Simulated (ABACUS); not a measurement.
**Electronic-structure run of FeSi$_{2}$ (part 2 of 2)**

The same run, continued: FeSi$_{2}$ (P4/mmm, 3 atoms in the cell); Kohn-Sham DFT of a periodic cell, PBE, SPMS ONCV 1.0 PBE, spin-polarised (ABACUS 3.10.1); cutoff 1360.57 eV, fermi-dirac of 0.05 eV, collinear spins. The structure derives from an entry of the Crystallography Open Database. It belongs to a series of runs on one base structure; here: bands on the converged density.

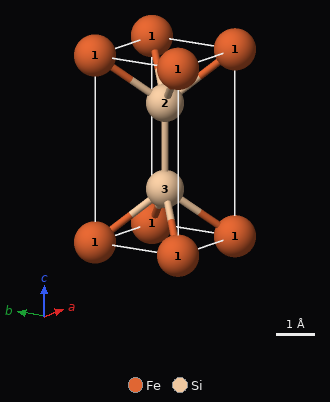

The structure as given in the input (ball-and-stick view of the cell of the calculation, seen at an oblique angle; atoms are numbered from 1 in the order of the input).

Output, continued
```
----------------------------------------------------------
 E_KohnSham     -251.1220380817      -3416.6906112835
 E_KS(sigma->0) -251.1211154473      -3416.6780581995
 E_Harris       -251.1220380817      -3416.6906112835
 E_band         -15.5821863539       -212.0065217109
 E_one_elec     -173.4929642626      -2360.4928768823
 E_Hartree      98.8305560975        1344.6586994352
 E_xc           -37.6846851862       -512.7264458691
 E_Ewald        -138.7730994617      -1888.1048817994
 E_entropy(-TS) -0.0018452687        -0.0251061680
 E_descf        0.0000000000         0.0000000000
 E_exx          0.0000000000         0.0000000000
 E_Fermi        1.0960473858         14.9124897251
----------------------------------------------------------

 charge density convergence is achieved
 final etot is -3416.6906113 eV
 EFERMI = 14.912489725 eV

 STATE ENERGY(eV) AND OCCUPATIONS    NSPIN == 2
SPIN UP :
 1/93 kpoint (Cartesian) = 0.0000 0.0000 0.0000 (1043 pws)
       1       -72.3076      0.0107527
       2       -38.4303      0.0107527
       3       -38.4303      0.0107527
       4       -38.2761      0.0107527
       5       0.859811      0.0107527
       6        5.61262      0.0107527
       7        6.85140      0.0107527
       8        11.1976      0.0107527
       9        13.1783      0.0107527
      10        13.2675      0.0107527
      11        13.2675      0.0107527
      12        14.1057      0.0107527
      13        19.4101    9.24019e-42
      14        19.4101    9.24019e-42
      15        21.2948    3.93792e-58
      16        22.0487    1.11545e-64
      17        22.8815    6.51313e-72
      18        23.0203    4.05812e-73
      19        24.4121    3.30144e-85
      20        24.4121    3.30144e-85
      21        26.2616        0.00000
      22        26.2616        0.00000
      23        28.9046        0.00000
      24        31.0528        0.00000

 2/93 kpoint (Cartesian) = 0.0000 0.018629 0.0000 (1050 pws)
       1       -72.3073      0.0107527
       2       -38.4337      0.0107527
       3       -38.4300      0.0107527
       4       -38.2757      0.0107527
       5       0.910940      0.0107527
       6        5.64809      0.0107527
       7        6.90044      0.0107527
       8        11.1978      0.0107527
       9        13.1766      0.0107527
      10        13.2225      0.0107527
      11        13.2771      0.0107527
      12        14.0589      0.0107527
      13        18.7993    1.86676e-36
      14        19.4827    2.16550e-42
      15        21.3541    1.20242e-58
      16        22.3729    1.70162e-67
      17        22.4718    2.35581e-68
      18        23.1519    2.91835e-74
      19        24.4270    2.45077e-85
      20        24.8566    4.55191e-89
      21        25.7354        0.00000
      22        26.3271        0.00000
      23        29.1271        0.00000
      24        31.2854        0.00000

 3/93 kpoint (Cartesian) = 0.0000 0.037258 0.0000 (1050 pws)
       1       -72.3064      0.0107527
       2       -38.4434      0.0107527
       3       -38.4292      0.0107527
       4       -38.2747      0.0107527
       5        1.06381      0.0107527
       6        5.75382      0.0107527
       7        7.04665      0.0107527
       8        11.1878      0.0107527
       9        13.0921      0.0107527
      10        13.1635      0.0107527
      11        13.3050      0.0107527
      12        13.9286      0.0107527
      13        17.6671    1.27312e-26
      14        19.6921    3.28324e-44
      15        21.4204    3.19296e-59
      16        21.6194    5.96656e-61
      17        22.5323    7.02699e-69
      18        23.8542    2.31586e-80
      19        24.4713    1.01018e-85
      20        24.8471    5.50079e-89
      21        25.5505        0.00000
      22        26.5204        0.00000
      23        29.6292        0.00000
      24        31.9442        0.00000

 4/93 kpoint (Cartesian) = 0.0000 0.055887 0.0000 (1050 pws)
       1       -72.3050      0.0107527
       2       -38.4586      0.0107527
       3       -38.4279      0.0107527
       4       -38.2730      0.0107527
       5        1.31687      0.0107527
       6        5.92716      0.0107527
       7        7.28725      0.0107527
       8        11.1309      0.0107527
       9        12.8882      0.0107527
      10        13.1135      0.0107527
      11        13.3490      0.0107527
      12        13.7391      0.0107527
      13        16.5526    6.10622e-17
      14        20.0187    4.78335e-47
      15        20.4630    6.61071e-51
      16        21.8439    6.70336e-63
      17        22.4352    4.90291e-68
      18        23.1874    1.43313e-74
      19        24.5438    2.37065e-86
      20        25.4131        0.00000
      21        26.2249        0.00000
      22        26.8316        0.00000
      23        30.3544        0.00000
      24        32.1393        0.00000

 5/93 kpoint (Cartesian) = 0.0000 0.074516 0.0000 (1050 pws)
       1       -72.3033      0.0107527
       2       -38.4776      0.0107527
       3       -38.4262      0.0107527
       4       -38.2709      0.0107527
       5        1.66744      0.0107527
       6        6.16290      0.0107527
       7        7.61732      0.0107527
       8        10.9487      0.0107527
       9        12.6263      0.0107527
      10        12.9897      0.0107527
      11        13.4052      0.0107527
      12        13.5191      0.0107527
      13        15.6708    2.78316e-09
      14        19.4714    2.71076e-42
      15        20.4401    1.04643e-50
      16        21.5576    2.05548e-60
      17        22.2282    3.07364e-66
      18        22.8223    2.12560e-71
      19        24.6420    3.32853e-87
      20        26.3045        0.00000
      21        26.8886        0.00000
      22        27.2420        0.00000
      23        31.1540        0.00000
      24        32.0814        0.00000

 6/93 kpoint (Cartesian) = 0.0000 0.093145 0.0000 (1052 pws)
       1       -72.3014      0.0107527
       2       -38.4986      0.0107527
       3       -38.4244      0.0107527
       4       -38.2686      0.0107527
       5        2.11149      0.0107527
       6        6.45231      0.0107527
       7        8.02944      0.0107527
       8        10.5293      0.0107527
       9        12.3217      0.0107527
      10        12.7954      0.0107527
      11        13.2949      0.0107527
      12        13.4687      0.0107527
      13        15.1406    0.000111005
      14        18.5559    2.42818e-34
      15        20.3811    3.40549e-50
      16        20.9369    5.06214e-55
      17        22.6960    2.65870e-70
      18        22.8016    3.21718e-71
      19        24.7614    3.05211e-88
      20        27.0707        0.00000
      21        27.5718        0.00000
      22        27.7153        0.00000
      23        30.8813        0.00000
      24        31.5201        0.00000

[... levels at 180 further k points ...]

 --------------------------------------------
 !FINAL_ETOT_IS -3416.690611283461 eV
 --------------------------------------------

 Output bands in file: OUT.FeSi2/BANDS_1.dat

 Output bands in file: OUT.FeSi2/BANDS_2.dat
```

Standard output
```
ABACUS v3.10.1

               Atomic-orbital Based Ab-initio Computation at UStc

%%%%%%%%%%%%%%%%%%%%%%%%%%%%%%%%%%%%%%%%%%%%%%%%%%%%%%%%%%%%%%%%%%%%%%%%%%%%%%%%%%%%%%%%%%%%%%%%%%%%%%%%%
 Warning: the number of valence electrons in pseudopotential > 8 for Fe: [Ar] 3d6 4s2
 Pseudopotentials with additional electrons can yield (more) accurate outcomes, but may be less efficient.
 If you're confident that your chosen pseudopotential is appropriate, you can safely ignore this warning.
%%%%%%%%%%%%%%%%%%%%%%%%%%%%%%%%%%%%%%%%%%%%%%%%%%%%%%%%%%%%%%%%%%%%%%%%%%%%%%%%%%%%%%%%%%%%%%%%%%%%%%%%%

 UNIFORM GRID DIM        : 36 * 36 * 64
 UNIFORM GRID DIM(BIG)   : 9 * 9 * 16
 ---------------------------------------------------------
 ---------------------------------------------------------
 SPIN    KPOINTS         PROCESSORS  THREADS     NBASE
 2       186             4           4           93
 ---------------------------------------------------------
 Use Systematically Improvable Atomic bases
 ---------------------------------------------------------
 ELEMENT ORBITALS        NBASE       NATOM       XC
 Fe      4s3p3d1f-7au    35          1
 Si      3s3p2d1f-7au    29          2
 ---------------------------------------------------------
 Initial plane wave basis and FFT box
 ---------------------------------------------------------
 -------------------------------------------
 NONSELF-CONSISTENT :
 -------------------------------------------
 START CHARGE      : file
 ITER      TMAG       AMAG        ETOT/eV          EDIFF/eV         DRHO
 GE1     -2.84e-06   4.09e-06  -3.41669061e+03   0.00000000e+00   0.0000e+00
```

The run was set up as follows.

Input
```
INPUT_PARAMETERS
suffix              FeSi2
calculation         nscf
basis_type          lcao
pseudo_dir          ./
orbital_dir         ./
symmetry            -1
dft_functional      pbe
ecutwfc             100.0
pseudo_rcut         10
nspin               2
nbands              24
ks_solver           genelpa
smearing_method     fd
smearing_sigma      0.00367493
scf_thr             1e-07
scf_nmax            100
mixing_type         broyden
mixing_beta         0.4
init_chg            file
out_band            1
```

File STRU
```
ATOMIC_SPECIES
Fe 55.8450 26_Fe_16_2.0_2.5_pbe_n_v1.0.upf
Si 28.0850 14_Si_4_1.9_1.9_pbe_n_v1.0.upf

NUMERICAL_ORBITAL
Fe_confined-atom_7au_4s3p3d1f.orb
Si_confined-atom_7au_3s3p2d1f.orb

LATTICE_CONSTANT
1.8897261246

LATTICE_VECTORS
2.6840000000 0.0000000000 0.0000000000
0.0000000000 2.6840000000 0.0000000000
0.0000000000 0.0000000000 5.1280000000

ATOMIC_POSITIONS
Direct

Fe
0.0
1
0.0000000000 0.0000000000 0.0000000000 1 1 1 mag 3

Si
0.0
2
0.5000000000 0.5000000000 0.7300000000 1 1 1 mag 0
0.5000000000 0.5000000000 0.2700000000 1 1 1 mag 0
```

File KPT
```
K_POINTS
12
Line
0.00000000 0.00000000 0.00000000 10 // G
0.00000000 0.50000000 0.00000000 10 // X
0.50000000 0.50000000 0.00000000 10 // M
0.00000000 0.00000000 0.00000000 10 // G
0.00000000 0.00000000 0.50000000 10 // Z
0.00000000 0.50000000 0.50000000 10 // R
0.50000000 0.50000000 0.50000000 10 // A
0.00000000 0.00000000 0.50000000 1 // Z
0.00000000 0.50000000 0.00000000 10 // X
0.00000000 0.50000000 0.50000000 1 // R
0.50000000 0.50000000 0.00000000 10 // M
0.50000000 0.50000000 0.50000000 1 // A
```

Run as:
```bash
OMP_NUM_THREADS=1 mpirun -np 4 abacus > log
```

Summary

- outcome: converged
- space group (tolerance 0.01 Å): P4/mmm (123)
- electrons treated: 24
- Fermi energy of the self-consistent step: 14.771 eV
- net moment of the cell: 0.00 μB
- integrated absolute moment: 0.00 μB
- hardware: 4 threads of AMD EPYC (Zen 5), 16 GiB of memory available, shared host

Remarks

Points of doubt noted for this run: home made orbitals.
